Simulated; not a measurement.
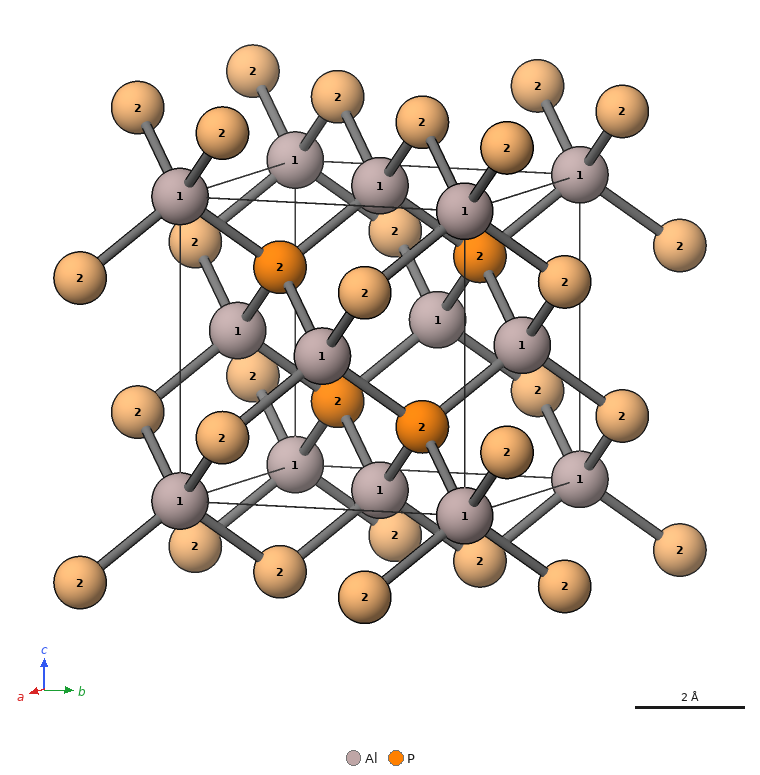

The starting structure (ball-and-stick view of the cell 4 times as large as that of the calculation, set on its symmetry axes, seen slightly off an axis; neighbours outside the cell are drawn fainter; atoms are numbered from 1 in the order of the input). Near neighbours in the crystal (not all of them lie inside the picture): Al has 4 P at 2.46 Å; P has 4 Al at 2.46 Å.

# Run report: AlP, geometry relaxation

AlP (2 atoms in the cell), computed with DFT PBE, scalar-relativistic, plane waves, PAW, no spin polarisation.

The structure was made by swapping elements on the sites of another compound; it need not be a known phase. It belongs to a series of runs on one base structure; here: Ga -> Al, Sb -> P on all its sites, cell and atoms relaxed. Figures and captions count atoms from 1; the log counts them from 0 in places.

## Log
```
Engine: dft, x86_64-unknown-linux-gnu
Pseudopotentials: kind: paw
Pseudopotential: Al, paw, valence charge 3, recommended cutoff 420 eV (normal), Al.paw
Pseudopotential: P, paw, valence charge 5, recommended cutoff 420 eV (normal), P.paw
Functional definition: PBE
  parameter kappa = 0.804
  parameter beta = 0.06672455060314922
  exchange = pbe_x(kappa = kappa, mu = beta*pi^2/3)
  correlation = pbe_c(beta = beta)
Crystal: 2 atoms, lattice volume = 45.861 Å³
Basis set: ecut = 420 eV, 893 PW (Γ), exchange–correlation on 54×54×54 points (8 copies of the dense FFT grid, shifted against one another)
Bands: 8, of which v1, the nominal top of the filled ones, is band 4 counted from 1 (3 counted from 0)
Symmetry: 24 space group operations
Space group: F-43m (ITA 216), of the structure as read, at distance tolerance 3.6e-5 Å
k-points: 29 of 512 (time reversal used)
Non-local potential: Al, projectors of the file, l = 0: 2, l = 1: 2, l = 2: 1
Non-local potential: P, projectors of the file, l = 0: 2, l = 1: 2, l = 2: 2
PAW form: soft (Blöchl's): semilocal exchange-correlation on the pseudo side does not see the compensation charge
PAW one-centre angular grid: Al, 110 points (default); XC on 64 Gauss nodes
PAW one-centre angular grid: P, 110 points (default); XC on 64 Gauss nodes
Initial density: superposition of atomic densities (neutral atoms: chi_scale 0, normalization atom), corrected by the library's trained network
Initial wavefunctions: pseudopotential atomic-orbital guess
Functional: x = pbe(κ = 0.804, μ = 0.2195149727645171), c = pbe(β = 0.06672455060314922)
SCF iter   1: F=—  HF=-1294.355876 eV  |F-HF|=—  |Δ(HF+E_count)|=         —  Δρ=1.61e-3  dr2=2.16e-3  ethr=1.77e-3  ⟨swp⟩=6.5  Hψ=2272  notcnv=0
preconditioner: auto → none  [insulator: Δε(μ)=1.771 eV  Ē_g=9.394 eV  σ=0.020 eV  W_gap=1.00  n_scr=8 (ndim 8)  ℏωp=15.5 eV  f_vac=0.000  D(μ)=0.00/eV (n_scr^D=0)  ε∞_Penn≈3.7]
SCF iter   2: F=—  HF=-1294.355370 eV  |F-HF|=—  |Δ(HF+E_count)|=   5.05e-4  Δρ=4.94e-4  dr2=1.07e-4  ethr=2.70e-5  ⟨swp⟩=2.4  Hψ=678  notcnv=0
SCF iter   3: F=—  HF=-1294.355434 eV  |F-HF|=—  |Δ(HF+E_count)|=   6.37e-5  Δρ=2.01e-4  dr2=1.79e-5  ethr=1.34e-6  ⟨swp⟩=2.1  Hψ=314  notcnv=0
SCF iter   4: F=—  HF=-1294.355415 eV  |F-HF|=—  |Δ(HF+E_count)|=   1.92e-5  Δρ=2.00e-5  dr2=1.30e-7  ethr=2.24e-7  ⟨swp⟩=2.6  Hψ=358  notcnv=0
iter 5 did not close the SCF: its close was put off for the readings that it lacked (scf_convergence_deferred on its scf_iter line)
SCF iter   5: F=-1294.355415 eV  HF=-1294.355415 eV  |F-HF|=6.27e-9  |Δ(HF+E_count)|=   2.60e-7  Δρ=3.40e-6  dr2=3.16e-9  ethr=1.62e-9  ⟨swp⟩=2.1  Hψ=346  notcnv=0
SCF iter   6: F=-1294.355415 eV  HF=-1294.355415 eV  |F-HF|=5.23e-12  |Δ(HF+E_count)|=   7.74e-9  Δρ=2.01e-7  dr2=2.81e-11  ethr=3.95e-11  ⟨swp⟩=3.6  Hψ=1244  notcnv=0
SCF 1 converged in 6 iterations: F = -1294.355415 eV  dr2 = 2.81e-11
  greatest PAW one-centre occupation: 0.779 electrons in one spin orbital (limit 2), on the P atom at site 1 (counted from 0), in its partial waves of l = 0
relax step   1: F+E_penalty+E_count = -1294.35541497 eV  Δ(F+E_penalty+E_count) = +0.000e0 eV  max|allowed force component| = 2.035e-16 eV/Å  Δτ_max = 0.0000 Å  P = -6.342 GPa  Ω = 45.861 Å³  (6 SCF iters, dr2 threshold 1.00e-7 eV, accepted)
Crystal: 2 atoms, lattice volume = 42.370 Å³
Basis set: ecut = 420 eV, 869 PW (Γ), exchange–correlation on 54×54×54 points (8 copies of the dense FFT grid, shifted against one another)
Initial density: handed on by an earlier stage of this run
Initial wavefunctions: those handed on with the density
iter 1 solved again at ethr=1.35e-4 eV; its pass at ethr=3.10e-3 eV (dr2=1.08e-2 eV) is discarded
SCF iter   1: F=—  HF=-1294.444929 eV  |F-HF|=—  |Δ(HF+E_count)|=         —  Δρ=3.96e-3  dr2=1.10e-2  ethr=1.35e-4  ⟨swp⟩=1.8  Hψ=2455  notcnv=0
preconditioner: auto → none  [insulator: Δε(μ)=1.707 eV  Ē_g=9.803 eV  σ=0.020 eV  W_gap=1.00  n_scr=8 (ndim 8)  ℏωp=16.1 eV  f_vac=0.000  D(μ)=0.00/eV (n_scr^D=0)  ε∞_Penn≈3.7]
SCF iter   2: F=—  HF=-1294.441664 eV  |F-HF|=—  |Δ(HF+E_count)|=   3.27e-3  Δρ=1.47e-3  dr2=9.89e-4  ethr=1.35e-4  ⟨swp⟩=3.0  Hψ=458  notcnv=0
SCF iter   3: F=—  HF=-1294.441493 eV  |F-HF|=—  |Δ(HF+E_count)|=   1.71e-4  Δρ=4.19e-4  dr2=1.01e-4  ethr=1.24e-5  ⟨swp⟩=3.0  Hψ=435  notcnv=0
SCF iter   4: F=—  HF=-1294.441492 eV  |F-HF|=—  |Δ(HF+E_count)|=   8.48e-7  Δρ=9.18e-5  dr2=2.60e-6  ethr=1.27e-6  ⟨swp⟩=2.7  Hψ=365  notcnv=0
SCF iter   5: F=-1294.441495 eV  HF=-1294.441495 eV  |F-HF|=1.94e-8  |Δ(HF+E_count)|=   2.37e-6  Δρ=5.68e-6  dr2=1.41e-8  ethr=2.50e-9  ⟨swp⟩=7.2  Hψ=1416  notcnv=0
SCF 2 converged in 5 iterations: F = -1294.441495 eV  dr2 = 1.41e-8
  greatest PAW one-centre occupation: 0.780 electrons in one spin orbital (limit 2), on the P atom at site 1 (counted from 0), in its partial waves of l = 0
relax step   2: F+E_penalty+E_count = -1294.44149483 eV  Δ(F+E_penalty+E_count) = -8.608e-2 eV  max|allowed force component| = 8.211e-17 eV/Å  Δτ_max = 0.0000 Å  P = -1.126 GPa  Ω = 42.370 Å³  energy of the carried Pulay correction = +5.749e-4 eV  (5 SCF iters, dr2 threshold 2.00e-7 eV, accepted)
Crystal: 2 atoms, lattice volume = 41.685 Å³
iter 1 solved again at ethr=6.36e-6 eV; its pass at ethr=3.10e-3 eV (dr2=5.09e-4 eV) is discarded
SCF iter   1: F=—  HF=-1294.443808 eV  |F-HF|=—  |Δ(HF+E_count)|=         —  Δρ=8.58e-4  dr2=5.15e-4  ethr=6.36e-6  ⟨swp⟩=2.3  Hψ=2325  notcnv=0
preconditioner: auto → none  [insulator: Δε(μ)=1.638 eV  Ē_g=9.866 eV  σ=0.020 eV  W_gap=1.00  n_scr=8 (ndim 8)  ℏωp=16.3 eV  f_vac=0.000  D(μ)=0.00/eV (n_scr^D=0)  ε∞_Penn≈3.7]
SCF iter   2: F=—  HF=-1294.443662 eV  |F-HF|=—  |Δ(HF+E_count)|=   1.46e-4  Δρ=3.15e-4  dr2=4.62e-5  ethr=6.36e-6  ⟨swp⟩=2.2  Hψ=350  notcnv=0
SCF iter   3: F=—  HF=-1294.443655 eV  |F-HF|=—  |Δ(HF+E_count)|=   6.58e-6  Δρ=8.84e-5  dr2=4.39e-6  ethr=5.77e-7  ⟨swp⟩=2.0  Hψ=322  notcnv=0
SCF iter   4: F=-1294.443656 eV  HF=-1294.443656 eV  |F-HF|=1.06e-7  |Δ(HF+E_count)|=   4.42e-7  Δρ=2.00e-5  dr2=1.21e-7  ethr=2.50e-9  ⟨swp⟩=4.8  Hψ=1461  notcnv=0
SCF 3 converged in 4 iterations: F = -1294.443656 eV  dr2 = 1.21e-7
relax step   3: F+E_penalty+E_count = -1294.44365599 eV  Δ(F+E_penalty+E_count) = -2.161e-3 eV  max|allowed force component| = 5.089e-17 eV/Å  Δτ_max = 0.0000 Å  P = +0.190 GPa  Ω = 41.685 Å³  energy of the carried Pulay correction = +6.931e-4 eV  (4 SCF iters, dr2 threshold 2.00e-7 eV, accepted)
Crystal: 2 atoms, lattice volume = 41.782 Å³
iter 1 solved again at ethr=1.34e-7 eV; its pass at ethr=3.10e-3 eV (dr2=1.07e-5 eV) is discarded
SCF iter   1: F=—  HF=-1294.443700 eV  |F-HF|=—  |Δ(HF+E_count)|=         —  Δρ=1.25e-4  dr2=1.07e-5  ethr=1.34e-7  ⟨swp⟩=2.3  Hψ=2177  notcnv=0
preconditioner: auto → none  [insulator: Δε(μ)=1.631 eV  Ē_g=9.850 eV  σ=0.020 eV  W_gap=1.00  n_scr=8 (ndim 8)  ℏωp=16.2 eV  f_vac=0.000  D(μ)=0.00/eV (n_scr^D=0)  ε∞_Penn≈3.7]
SCF iter   2: F=—  HF=-1294.443696 eV  |F-HF|=—  |Δ(HF+E_count)|=   4.66e-6  Δρ=4.29e-5  dr2=8.63e-7  ethr=1.34e-7  ⟨swp⟩=2.2  Hψ=348  notcnv=0
SCF iter   3: F=-1294.443695 eV  HF=-1294.443695 eV  |F-HF|=2.47e-8  |Δ(HF+E_count)|=   2.90e-7  Δρ=1.15e-5  dr2=7.19e-8  ethr=1.13e-9  ⟨swp⟩=6.8  Hψ=1337  notcnv=0
SCF 4 converged in 3 iterations: F = -1294.443695 eV  dr2 = 7.19e-8
relax step   4: F+E_penalty+E_count = -1294.44369525 eV  Δ(F+E_penalty+E_count) = -3.926e-5 eV  max|allowed force component| = 4.973e-17 eV/Å  Δτ_max = 0.0000 Å  P = -0.005 GPa  Ω = 41.782 Å³  energy of the carried Pulay correction = +6.762e-4 eV  (3 SCF iters, dr2 threshold 9.07e-8 eV, accepted)
Initial wavefunctions: pseudopotential atomic-orbital guess (no wavefunctions were taken with the density)
iter 1 solved again at ethr=1.35e-7 eV; its pass at ethr=3.10e-3 eV (dr2=1.08e-5 eV) is discarded
SCF iter   1: F=—  HF=-1294.443298 eV  |F-HF|=—  |Δ(HF+E_count)|=         —  Δρ=4.19e-5  dr2=1.19e-7  ethr=1.35e-7  ⟨swp⟩=3.1  Hψ=3005  notcnv=0
preconditioner: auto → none  [insulator: Δε(μ)=1.633 eV  Ē_g=9.851 eV  σ=0.020 eV  W_gap=1.00  n_scr=8 (ndim 8)  ℏωp=16.2 eV  f_vac=0.000  D(μ)=0.00/eV (n_scr^D=0)  ε∞_Penn≈3.7]
SCF iter   2: F=—  HF=-1294.443298 eV  |F-HF|=—  |Δ(HF+E_count)|=   4.66e-7  Δρ=2.12e-5  dr2=2.74e-8  ethr=1.49e-9  ⟨swp⟩=2.1  Hψ=365  notcnv=0
SCF iter   3: F=—  HF=-1294.443299 eV  |F-HF|=—  |Δ(HF+E_count)|=   4.18e-7  Δρ=2.70e-6  dr2=4.34e-9  ethr=3.42e-10  ⟨swp⟩=2.0  Hψ=355  notcnv=0
SCF iter   4: F=—  HF=-1294.443299 eV  |F-HF|=—  |Δ(HF+E_count)|=  4.94e-10  Δρ=9.40e-7  dr2=2.73e-10  ethr=5.43e-11  ⟨swp⟩=2.5  Hψ=361  notcnv=0
SCF iter   5: F=-1294.443299 eV  HF=-1294.443299 eV  |F-HF|=2.16e-11  |Δ(HF+E_count)|=  3.64e-10  Δρ=3.64e-7  dr2=6.35e-11  ethr=1.00e-12  ⟨swp⟩=5.8  Hψ=1082  notcnv=0
SCF 5 converged in 5 iterations: F = -1294.443299 eV  dr2 = 6.35e-11
relax step   5: F+E_penalty+E_count = -1294.44329857 eV  Δ(F+E_penalty+E_count) = +3.967e-4 eV  max|allowed force component| = 6.014e-17 eV/Å  Δτ_max = 0.0000 Å  P = -0.024 GPa  Ω = 41.782 Å³  stress off target by 2.35e-2 GPa  SCF on the basis re-selected at this cell (its energy is not comparable with the rows above)  (5 SCF iters)
```

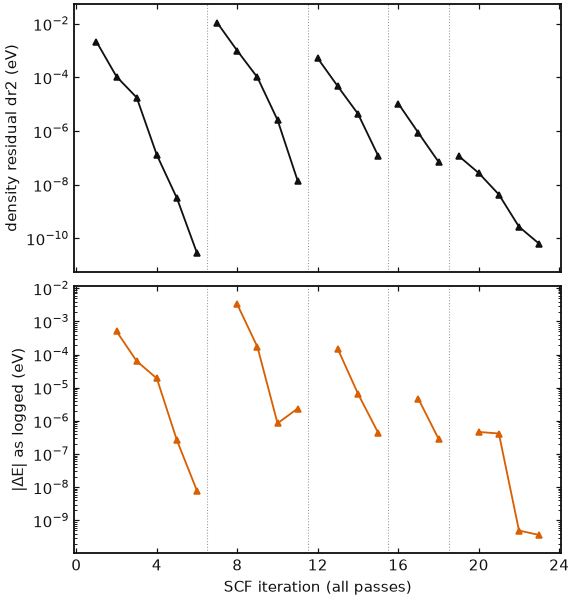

Convergence of the self-consistent field: density residual dr2 and size of the energy change against the SCF iteration. The dotted lines part the SCF passes of the relaxation: geometry steps, rejected trials and re-solves on a re-selected basis. The 5 passes take 3 to 6 iterations each, 23 in all.

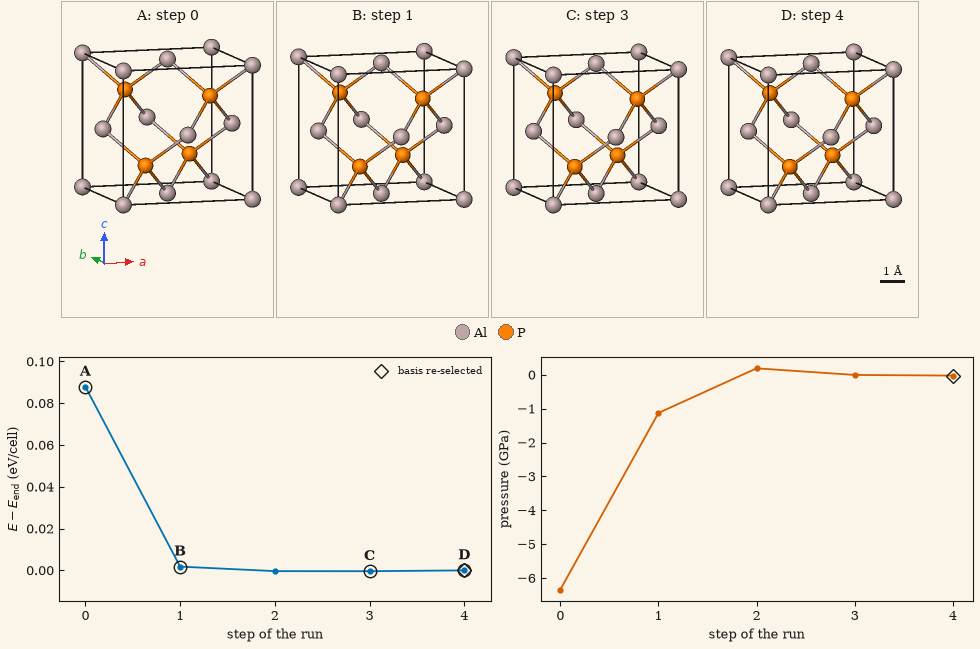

Frames of the relaxation (ball-and-stick view of the cell 4 times as large as that of the calculation, set on its symmetry axes, seen slightly off an axis) above the curves, on which the letters mark them (the first geometry is step 0 here and step 1 in the log).

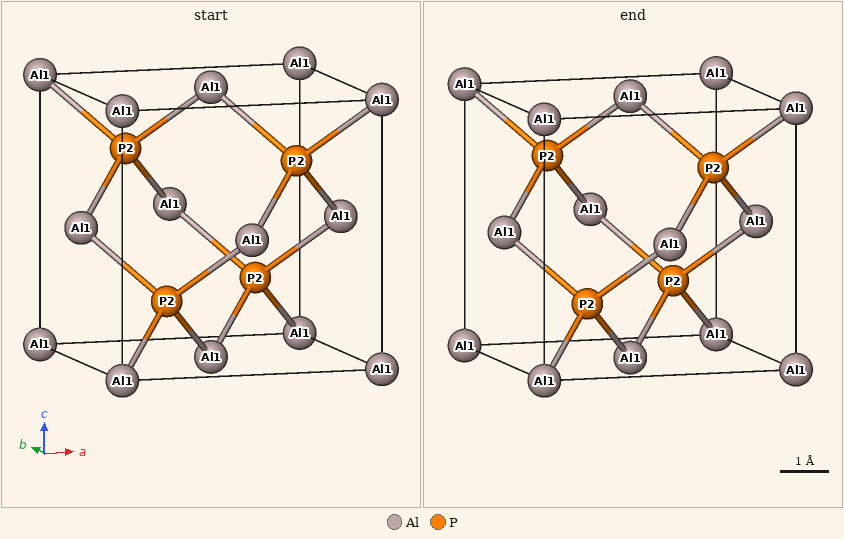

Before (left) and after (right) the relaxation, at one scale (ball-and-stick view of the cell 4 times as large as that of the calculation, set on its symmetry axes, seen slightly off an axis). The energy falls by 88.3 meV per cell of the calculation in 3 geometry steps. All forces vanish by symmetry, so only the cell relaxes. Pressure: −6.34 GPa at the start and −0.02 GPa at the end. No atom moves by more than 0.005 Å relative to the cell. The volume changes by −8.9 %, with a = b = c 5.682 → 5.508 Å (−3.1 %). Among the contacts that change: Al1–P2 2.460 → 2.385 Å. The space group stays F-43m (No. 216). A last SCF at the same geometry on a re-selected plane-wave basis shifts the energy by +0.4 meV per cell of the calculation. (Atoms are counted from 1 in the order of the input.)

```
basis re-selected at this cell: Δ(F+E_penalty+E_count) = +3.967e-4 eV, ΔP = -0.019 GPa vs the last step (what re-selecting the basis moved, of the pressure what is left beyond the Pulay correction that the steps carried, after the strain that the cell walked since its last selection, with what the two solves' SCF thresholds leave and, on support functions, any second-order correction that the steps lacked; it is no measure of the basis error at this ecutwfc). This SCF's stress stands 2.35e-2 GPa from its target on what of the cell is left free (relax.cell.stress_tol is 1.00e-1 GPa) and its largest allowed force component is 6.01e-17 eV/Å (relax.f_tol is 1.00e-2 eV/Å): within both
SCF converged after 5 iterations
Free energy (F): -1294.443299 eV
Harris-Foulkes:  -1294.443299 eV  (|F-HF|=2.16e-11)
Internal energy: -1294.443299 eV  (E = F + TS)
E sigma→0 (E₀):  -1294.443299 eV
Fermi energy:    5.609869 eV
--- Per-component energies (eV) ---
  E_band       = 3.327870
  E_kinetic    = 93.101701
  E_local      = -84.155581  (includes V_loc(G=0)·N_el)
  E_nonlocal   = 44.427687
  E_hartree    = 25.471072
  E_xc         = -101.250790
  E_vxc        = -89.686696  (∫ρ·V_xc dr)
  E_paw        = -1036.835663  (= ΣΔE_a)
  E_vpaw       = -11.301391  (= ΣTr[D̂ρ^β])
  E_aug_tail   = 0.000001  (compensation charges beyond the density's cutoff)
  E_ewald      = -235.201725
  E_smearing   = -0.000000  (= −TS)
  E_closure    = 0.000000  (closes the sum)
  Σ components = -1294.443299   (vs F -1294.443299, Δ=0.00e0)
--- Forces (eV/Å), atoms counted from 1 ---
  atom   1  Al    -0.00000000    -0.00000000     0.00000000
  atom   2  P      0.00000000    -0.00000000    -0.00000000
  max |Σ_I F_I| component: 2.78e-17 eV/Å
--- Stress (GPa, compression-positive) ---
       -0.023508       0.000000       0.000000
        0.000000      -0.023508       0.000000
       -0.000000       0.000000      -0.023508
  P = ⅓ Tr σ = -0.0235 GPa (-0.235 kbar)
--- Band table (eV; the first three rows and the last of 29) ---
  k-point 0: bands = ["-6.5568", "4.7935", "4.7935", "4.7935", "7.8763", "9.3196", "9.3196", "9.3196"]
  k-point 1: bands = ["-6.3897", "3.5802", "4.6495", "4.6495", "8.3515", "9.5951", "9.5951", "9.7809"]
  k-point 2: bands = ["-5.9208", "1.6702", "4.3623", "4.3623", "8.0171", "9.9027", "9.9027", "11.5596"]
  k-point 28: bands = ["-4.2624", "-0.0537", "1.7241", "2.0716", "9.1100", "10.6020", "10.9151", "11.0832"]
--- Relaxed structure (4 steps of the walk, 4 accepted, 1 SCFs on fresh bases) ---
  F+E_penalty+E_count = -1294.44329857 eV   max|allowed force component| = 6.014e-17 eV/Å   (the final SCF, on the basis selected at the relaxed cell)
  cell:  # Å, volume = 41.7822 Å³
    - [6.254569170379336e-33, 2.7541475437690117, 2.7541475437690117]
    - [2.7541475437690117, 7.184474566382782e-33, 2.7541475437690117]
    - [2.7541475437690117, 2.7541475437690117, 8.241764263208617e-33]
  atoms:
    - { symbol: Al, position: [1.888243272378761e-33, -1.594485156705775e-33, -1.5464670031823064e-33] }
    - { symbol: P, position: [0.7499999999999998, 0.7499999999999998, 0.7499999999999998] }
```

## Trajectory as extended XYZ (Å, eV, eV/Å), 5 frames, from step=1 to step=5
```
2
Lattice="0.0000 2.8410 2.8410 2.8410 0.0000 2.8410 2.8410 2.8410 0.0000" Properties=species:S:1:pos:R:3:forces:R:3 step=1 energy=-1294.35541 pressure_GPa=-6.34
Al    0.0000    0.0000    0.0000    0.0000   0.0000   0.0000
P     4.2615    4.2615    4.2615    0.0000   0.0000   0.0000
2
Lattice="0.0000 2.7670 2.7670 2.7670 0.0000 2.7670 2.7670 2.7670 0.0000" Properties=species:S:1:pos:R:3:forces:R:3 step=2 energy=-1294.44150 pressure_GPa=-1.13
Al    0.0000    0.0000    0.0000    0.0000   0.0000   0.0000
P     4.1505    4.1505    4.1505    0.0000   0.0000   0.0000
2
Lattice="0.0000 2.7520 2.7520 2.7520 0.0000 2.7520 2.7520 2.7520 0.0000" Properties=species:S:1:pos:R:3:forces:R:3 step=3 energy=-1294.44366 pressure_GPa=0.19
Al    0.0000    0.0000    0.0000    0.0000   0.0000   0.0000
P     4.1280    4.1280    4.1280    0.0000   0.0000   0.0000
2
Lattice="0.0000 2.7541 2.7541 2.7541 0.0000 2.7541 2.7541 2.7541 0.0000" Properties=species:S:1:pos:R:3:forces:R:3 step=4 energy=-1294.44369 pressure_GPa=-0.00
Al    0.0000    0.0000    0.0000    0.0000   0.0000   0.0000
P     4.1312    4.1312    4.1312    0.0000   0.0000   0.0000
2
Lattice="0.0000 2.7541 2.7541 2.7541 0.0000 2.7541 2.7541 2.7541 0.0000" Properties=species:S:1:pos:R:3:forces:R:3 step=5 energy=-1294.44330 pressure_GPa=-0.02
Al    0.0000    0.0000    0.0000    0.0000   0.0000   0.0000
P     4.1312    4.1312    4.1312    0.0000   0.0000   0.0000
```

The run was set up as follows.

## Input file
```yaml
crystal:
  lattice:
    - [0.0, 2.841009654, 2.841009654]
    - [2.841009654, 0.0, 2.841009654]
    - [2.841009654, 2.841009654, 0.0]
  atoms:
    - { symbol: Al, position: [0.0, 0.0, 0.0] }
    - { symbol: P, position: [0.75, 0.75, 0.75] }
basis:
  ecutwfc: 420
kpoints:
  mp_grid: { grid: [8, 8, 8] }
hamiltonian:
  xc: pbe
scf:
  occupations: { method: gaussian, width: 0.02 }
output:
  forces: true
  stress: true
  eigenvalues: true
relax:
  adjacent_minimum: "off"
  f_tol: 0.01
  max_steps: 60
  cell: { stress_tol: 0.1 }
```

Command:
```bash
dft run input.yaml --threads 1 --pin off --max-ram 2560MiB --backend cpu --events-out ev --progress --plain --runs-dir out
```

## Summary

- outcome: converged
- space group (tolerance 0.01 Å): F-43m (216)
- electrons treated: 8
- free energy: −1294.4433 eV
- Fermi energy: 5.610 eV
- gap on the k-point mesh: 1.63 eV
- pressure: −0.02 GPa
- final volume: 41.78 Å³
- largest force (length of the vector) at the end: under 0.001 eV/Å
- final cell: a = 3.895 Å, b = 3.895 Å, c = 3.895 Å, α = 60.00°, β = 60.00°, γ = 60.00°
- hardware: 1 thread of Intel Xeon @ 2.70GHz, 189 GiB of memory available, shared host
- wall time: 7.3 s
- peak memory: 0.32 GiB
